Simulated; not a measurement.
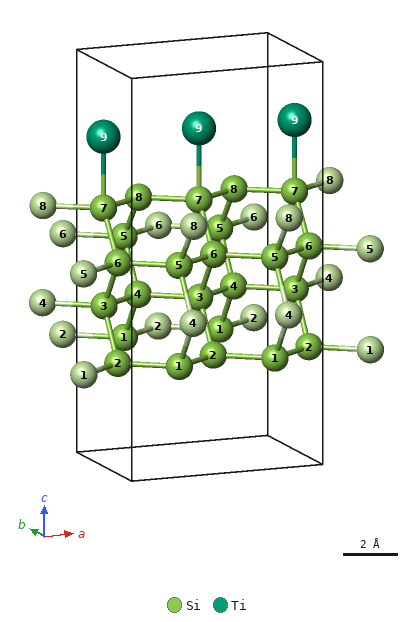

**Figure 1.** The input geometry (ball-and-stick view of the 2 × 1 repeat of the cell, with the vacuum cut short, seen slightly off an axis; neighbours outside the cell are drawn fainter; atoms are numbered from 1 in the order of the input). An atom can appear more than once, as a periodic image. Near neighbours in the periodic cell (some may lie outside the picture): Si has 3 Si at 2.29 to 2.35 Å; Si has 4 Si at 2.30 to 2.37 Å; Si has 3 Si at 2.29 to 2.30 Å and 1 Ti at 2.72 Å; Ti has 1 Si at 2.72 Å.

# Geometry relaxation, with input and output: TiSi₈ (part 1 of 4)

System: TiSi₈ (slab, 9 atoms in the cell).
Method: DFT PBEsol, scalar-relativistic, plane waves, PAW.

The structure derives from an entry of the Crystallography Open Database. The run did not end well. The input holds or restrains some coordinates. It belongs to a series of runs on one base structure; here: Ti put at a top Si site. Figures and captions count atoms from 1; the log counts them from 0 in places.

## The input
```yaml
crystal:
  lattice:
    - [3.8417168286, 0.0, 0.0]
    - [0.0, 5.4330080418, 0.0]
    - [0.0, 0.0, 24.7625752429]
  atoms:
    - { symbol: Si, position: [0.5, 0.0, 0.3432599363] }
    - { symbol: Si, position: [0.0, 0.25, 0.3432599363] }
    - { symbol: Si, position: [0.0, 0.5, 0.4208309642] }
    - { symbol: Si, position: [0.5, 0.75, 0.4208309642] }
    - { symbol: Si, position: [0.5, 0.0046465373, 0.4984925577] }
    - { symbol: Si, position: [0.0, 0.2453534627, 0.4984925577] }
    - { symbol: Si, position: [0.0, 0.5106580662, 0.5707854222] }
    - { symbol: Si, position: [0.5, 0.7393419338, 0.5707854222] }
    - { symbol: Ti, position: [0.0, 0.5106580662, 0.6806286018], spin: 2.0 }
basis:
  ecutwfc: 420
kpoints:
  mp_grid: { grid: [8, 6, 1] }
hamiltonian:
  xc: pbesol
scf:
  occupations: { method: gaussian, width: 0.05 }
output:
  forces: true
  eigenvalues: true
  populations: true
magnetization:
  spin_polarized: true
relax:
  adjacent_minimum: "off"
  f_tol: 0.03
  max_steps: 70
  constraints: [{ sites: [0, 1, 2, 3] }]
efield:
  axis: 3
  dipole_correction: true
  ramp_width: 0.04
```

Machine: 2 threads of Intel Xeon (Sapphire Rapids), 192 GiB of memory available, shared host.

Run as:
```bash
dft run input.yaml --threads 2 --pin off --max-ram 5120MiB --backend cpu --events-out ev --progress --plain --runs-dir out
```

## The program's output
```
Engine: dft, x86_64-unknown-linux-gnu
Pseudopotentials: kind: paw
Pseudopotential: Si, paw, valence charge 4, recommended cutoff 420 eV (normal), Si.paw
Pseudopotential: Ti, paw, valence charge 12, recommended cutoff 420 eV (normal), Ti.paw
Functional definition: PBEsol
  exchange = pbesol_x
  correlation = pbesol_c
Crystal: 9 atoms, lattice volume = 516.846 Å³
Basis set: ecut = 420 eV, 10101 PW (Γ), exchange–correlation on 54×80×360 points (8 copies of the dense FFT grid, shifted against one another)
Bands: 32, of which v1, the nominal top of the filled ones, is band 22 counted from 1 (21 counted from 0)
Symmetry: 2 space group operations
k-points: 20 of 48 (time reversal used)
Non-local potential: Si, projectors of the file, l = 0: 2, l = 1: 2, l = 2: 2
Non-local potential: Ti, projectors of the file, l = 0: 3, l = 1: 2, l = 2: 3, l = 3: 1
PAW form: soft (Blöchl's): semilocal exchange-correlation on the pseudo side does not see the compensation charge
PAW frozen core: Si, regenerated for the run's functional, and the local potential with it (the file was generated under x = pbe(κ = 0.804, μ = 0.2195149727645171), c = pbe(β = 0.06672455060314922))
PAW frozen core: Ti, regenerated for the run's functional, and the local potential with it (the file was generated under x = pbe(κ = 0.804, μ = 0.2195149727645171), c = pbe(β = 0.06672455060314922))
PAW one-centre angular grid: Si, 110 points (default); XC on 64 Gauss nodes
PAW one-centre angular grid: Ti, 590 points (default); XC on 64 Gauss nodes
Initial density: superposition of atomic densities (neutral atoms: chi_scale 0, normalization atom)
Starting moments: Σ|m| = 2 μB on 1 of 9 sites
Initial wavefunctions: pseudopotential atomic-orbital guess
Functional: x = pbesol(κ = 0.804, μ = 0.12345679012345678), c = pbesol(β = 0.046)
SCF iter   1: F=—  HF=-7440.764653 eV  |F-HF|=—  |Δ(HF+E_count)|=         —  Δρ=1.80e-2 (↑1.80e-2 ↓1.36e-2)  dr2=3.36e1  dr2_m=1.72e-1  M=1.465 μB ∫|m|=1.825 μB  β_m=1.00  ethr=3.10e-3  p=0.000 e·Å  D=3.18e-7 V/Å  ΔV_dip=-0.00 eV  dr2_dipole=1.27e1  V_vac-E_F(+/−)=6.09/6.09 eV  ⟨swp⟩=10.3  Hψ=8282  notcnv=0
Mixer restart at iter 1: flushing history
efield: sawtooth ramp at fractional position 0.9919 (placed from the atoms, in the widest stretch of the axis that holds none; the zero of the levels goes with the place), width 0.0400; the density the first Hamiltonian is built on has a dipole p = 0.000 e·Å; the dipole correction subtracts the counter field D = 3.18e-7 V/Å, which shifts the + side's vacuum level by -0.00 eV against the − side's; the planar-averaged density in the ramp window peaks in size at 9.7e-7 e/Å³
preconditioner: auto → LDOS  [metal: Δε(μ)=0.022 eV  Ē_g=6.547 eV  σ=0.050 eV  W_gap=0.23  n_scr=50 (ndim 8)  ℏωp=9.8 eV  f_vac=0.490  D(μ)=9.98/eV (n_scr^D=50)]
spin=Collinear: LDOS preconditioning applied to the charge; magnetization (m = ρ↑ − ρ↓) channel mixes plain (no charge-response kernel on spin).
SCF iter   2: F=—  HF=-7439.151600 eV  |F-HF|=—  |Δ(HF+E_count)|=    1.61e0  Δρ=1.10e-2 (↑1.04e-2 ↓1.10e-2)  dr2=1.79e1  dr2_m=1.11e-2  M=1.590 μB ∫|m|=2.050 μB  β_m=0.53  ethr=3.10e-3  p=0.094 e·Å  D=3.29e-2 V/Å  ΔV_dip=-0.81 eV  dr2_dipole=7.01e0  V_vac-E_F(+/−)=4.97/5.79 eV  ⟨swp⟩=3.5  Hψ=2309  notcnv=0  defer=106
density mixer auto → msr1: a metal under ldos (density of states about μ 1.24 of a free-electron gas's, 50 screened modes)
SCF iter   3: F=—  HF=-7438.002251 eV  |F-HF|=—  |Δ(HF+E_count)|=    1.15e0  Δρ=8.98e-3 (↑8.98e-3 ↓7.65e-3)  dr2=5.92e0  dr2_m=2.70e-1  M=1.952 μB ∫|m|=2.591 μB  β_m=0.63  ethr=3.10e-3  p=0.324 e·Å  D=1.13e-1 V/Å  ΔV_dip=-2.81 eV  dr2_dipole=4.37e0  V_vac-E_F(+/−)=2.45/5.26 eV  ⟨swp⟩=5.6  Hψ=3664  notcnv=0  defer=128
SCF iter   4: F=—  HF=-7437.996871 eV  |F-HF|=—  |Δ(HF+E_count)|=   5.38e-3  Δρ=5.39e-3 (↑5.39e-3 ↓3.85e-3)  dr2=3.04e-1  dr2_m=9.32e-2  M=2.042 μB ∫|m|=2.728 μB  β_m=0.77  ethr=3.10e-3  p=0.220 e·Å  D=7.72e-2 V/Å  ΔV_dip=-1.91 eV  dr2_dipole=1.92e-1  V_vac-E_F(+/−)=3.26/5.17 eV  ⟨swp⟩=3.2  Hψ=1970  notcnv=0  defer=130
SCF iter   5: F=—  HF=-7438.097388 eV  |F-HF|=—  |Δ(HF+E_count)|=   1.01e-1  Δρ=1.88e-3 (↑1.88e-3 ↓1.65e-3)  dr2=6.04e-2  dr2_m=1.11e-2  M=2.024 μB ∫|m|=2.976 μB  β_m=0.83  ethr=6.91e-4  p=0.182 e·Å  D=6.39e-2 V/Å  ΔV_dip=-1.58 eV  dr2_dipole=8.73e-3  V_vac-E_F(+/−)=3.50/5.08 eV  ⟨swp⟩=2.6  Hψ=1739  notcnv=0  defer=127
SCF iter   6: F=—  HF=-7438.128761 eV  |F-HF|=—  |Δ(HF+E_count)|=         —  Δρ=1.50e-3 (↑1.50e-3 ↓8.59e-4)  dr2=1.86e-2  dr2_m=5.30e-3  M=1.982 μB ∫|m|=3.309 μB  β_m=0.83  ethr=1.37e-4  p=0.173 e·Å  D=6.07e-2 V/Å  ΔV_dip=-1.50 eV  dr2_dipole=1.90e-3  V_vac-E_F(+/−)=3.45/4.96 eV  ⟨swp⟩=2.6  Hψ=2401  notcnv=0  defer=127
SCF iter   7: F=—  HF=-7438.138000 eV  |F-HF|=—  |Δ(HF+E_count)|=   9.24e-3  Δρ=9.21e-4 (↑9.21e-4 ↓4.56e-4)  dr2=6.55e-3  dr2_m=1.84e-3  M=1.971 μB ∫|m|=3.438 μB  β_m=0.91  ethr=4.24e-5  p=0.172 e·Å  D=6.02e-2 V/Å  ΔV_dip=-1.49 eV  dr2_dipole=9.27e-4  V_vac-E_F(+/−)=3.40/4.89 eV  ⟨swp⟩=2.7  Hψ=2514  notcnv=0  defer=127
SCF iter   8: F=—  HF=-7438.142638 eV  |F-HF|=—  |Δ(HF+E_count)|=   4.64e-3  Δρ=6.56e-4 (↑6.56e-4 ↓4.08e-4)  dr2=1.04e-3  dr2_m=1.08e-3  M=2.023 μB ∫|m|=3.537 μB  β_m=0.96  ethr=1.49e-5  p=0.171 e·Å  D=5.99e-2 V/Å  ΔV_dip=-1.48 eV  dr2_dipole=9.28e-8  V_vac-E_F(+/−)=3.38/4.86 eV  ⟨swp⟩=2.5  Hψ=2231  notcnv=0  defer=124
SCF iter   9: F=—  HF=-7438.146245 eV  |F-HF|=—  |Δ(HF+E_count)|=   3.61e-3  Δρ=4.97e-4 (↑4.97e-4 ↓2.71e-4)  dr2=7.91e-4  dr2_m=5.58e-4  M=2.069 μB ∫|m|=3.628 μB  β_m=0.56  ethr=2.36e-6  p=0.171 e·Å  D=5.97e-2 V/Å  ΔV_dip=-1.48 eV  dr2_dipole=1.31e-4  V_vac-E_F(+/−)=3.36/4.84 eV  ⟨swp⟩=3.1  Hψ=2497  notcnv=0  defer=125
SCF iter  10: F=—  HF=-7438.148341 eV  |F-HF|=—  |Δ(HF+E_count)|=   2.10e-3  Δρ=3.65e-4 (↑3.65e-4 ↓1.32e-4)  dr2=1.09e-3  dr2_m=2.30e-4  M=2.103 μB ∫|m|=3.703 μB  β_m=0.99  ethr=1.80e-6  p=0.171 e·Å  D=6.00e-2 V/Å  ΔV_dip=-1.48 eV  dr2_dipole=7.00e-4  V_vac-E_F(+/−)=3.35/4.84 eV  ⟨swp⟩=2.7  Hψ=2272  notcnv=0  defer=126
SCF iter  11: F=—  HF=-7438.149292 eV  |F-HF|=—  |Δ(HF+E_count)|=   9.51e-4  Δρ=1.94e-4 (↑1.94e-4 ↓1.09e-4)  dr2=3.82e-4  dr2_m=7.61e-5  M=2.145 μB ∫|m|=3.792 μB  β_m=0.99  ethr=1.80e-6  p=0.175 e·Å  D=6.14e-2 V/Å  ΔV_dip=-1.52 eV  dr2_dipole=1.13e-4  V_vac-E_F(+/−)=3.33/4.86 eV  ⟨swp⟩=3.2  Hψ=2579  notcnv=0  defer=129
SCF iter  12: F=—  HF=-7438.149473 eV  |F-HF|=—  |Δ(HF+E_count)|=   1.81e-4  Δρ=1.26e-4 (↑1.26e-4 ↓6.28e-5)  dr2=1.37e-4  dr2_m=2.73e-5  M=2.141 μB ∫|m|=3.780 μB  β_m=1.00  ethr=8.68e-7  p=0.178 e·Å  D=6.23e-2 V/Å  ΔV_dip=-1.54 eV  dr2_dipole=9.81e-7  V_vac-E_F(+/−)=3.32/4.87 eV  ⟨swp⟩=2.1  Hψ=2019  notcnv=0  defer=129
SCF iter  13: F=—  HF=-7438.149525 eV  |F-HF|=—  |Δ(HF+E_count)|=   5.28e-5  Δρ=8.02e-5 (↑8.02e-5 ↓5.21e-5)  dr2=3.90e-5  dr2_m=1.47e-5  M=2.148 μB ∫|m|=3.793 μB  β_m=1.00  ethr=3.11e-7  p=0.179 e·Å  D=6.26e-2 V/Å  ΔV_dip=-1.55 eV  dr2_dipole=4.37e-6  V_vac-E_F(+/−)=3.31/4.86 eV  ⟨swp⟩=2.0  Hψ=2152  notcnv=0  defer=129
SCF iter  14: F=—  HF=-7438.149575 eV  |F-HF|=—  |Δ(HF+E_count)|=   5.00e-5  Δρ=4.05e-5 (↑4.05e-5 ↓2.01e-5)  dr2=1.83e-5  dr2_m=2.88e-6  M=2.145 μB ∫|m|=3.785 μB  β_m=0.99  ethr=8.86e-8  p=0.180 e·Å  D=6.29e-2 V/Å  ΔV_dip=-1.56 eV  dr2_dipole=4.84e-6  V_vac-E_F(+/−)=3.31/4.86 eV  ⟨swp⟩=2.4  Hψ=2198  notcnv=0  defer=129
SCF iter  15: F=-7438.149580 eV  HF=-7438.149583 eV  |F-HF|=2.55e-6  |Δ(HF+E_count)|=   7.25e-6  Δρ=1.70e-5 (↑1.70e-5 ↓8.27e-6)  dr2=3.20e-6  dr2_m=4.80e-7  M=2.145 μB ∫|m|=3.782 μB  ethr=4.15e-8  p=0.180 e·Å  D=6.29e-2 V/Å  ΔV_dip=-1.56 eV  dr2_dipole=1.35e-6  V_vac-E_F(+/−)=3.31/4.86 eV  ⟨swp⟩=16.6  Hψ=8828  notcnv=0
SCF 1 converged in 15 iterations: F = -7438.149580 eV  dr2 = 3.20e-6
  greatest PAW one-centre occupation: 0.999 electrons in one spin orbital (limit 2), on the Ti atom at site 8 (counted from 0), in its partial waves of l = 0
relax step   1: F+E_penalty+E_count = -7438.14958015 eV  Δ(F+E_penalty+E_count) = +0.000e0 eV  max|allowed force component| = 1.479e0 eV/Å  Δτ_max = 0.0000 Å  (15 SCF iters, dr2 threshold 2.25e-5 eV, accepted)
Initial density: handed on by an earlier stage of this run
Starting moments: Σ|m| = 2 μB on 1 of 9 sites; this step starts from the density that it was given
Initial wavefunctions: those handed on with the density
iter 1 solved again at ethr=4.04e-4 eV; its pass at ethr=3.10e-3 eV (dr2=1.78e-1 eV) is discarded
```

Timing: the PBEsol relaxation behind this (9 atoms in its input) was stopped at its time limit after 16 min of wall time on 2 threads of Intel Xeon Platinum 8488C (Sapphire Rapids). The machine was shared with other jobs. The program was a development build.
